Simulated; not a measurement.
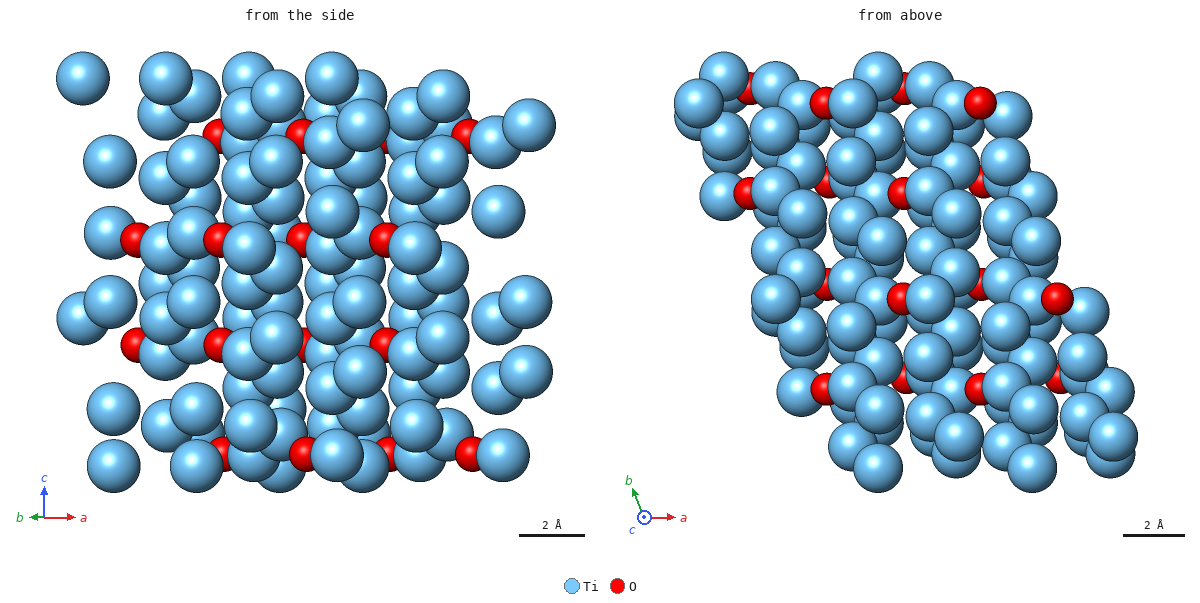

A spheres-only picture of a periodic slab, seen from the side and from above. The surface normal points up in side views; the vacuum is left out. 2×2 cells are drawn in the plane, with atoms at the edges repeated.

The cell holds 24 Ti, 4 O. The slab was cut from bulk Ti6O (P-31m).

Q: How far apart are the outermost atoms along the normal?

A: About 12 Å from the lowest to the highest atom.

Q: What is the orientation of the surface?

A: (1 0 1).

Calculation details: DFT PBE, scalar-relativistic, plane waves, PAW; wavefunction cutoff 420 eV, k-points on a 7×6×1 grid, Gaussian smearing of 0.1 eV, no spin polarisation.

Q: How large is the work function at the top and at the bottom?

A: 3.31 eV at the top and 3.16 eV at the bottom.

The starting point was a structure as deposited in the Crystallography Open Database, from which, or from its relaxed cell, a slab was cut. The atoms were relaxed in a fixed cell with DFT PBE, scalar-relativistic, plane waves, PAW.

Time and hardware: the PBE relaxation behind this (28 atoms in its input) took 28 min on 4 threads of Arm Neoverse V2, with a peak memory of 4.8 GiB. Launch command: `dft run input.yaml --threads 4 --pin off --max-ram 10240MiB --backend cpu --events-out ev --progress --plain --runs-dir out`. The host was shared, and the program was a development build.
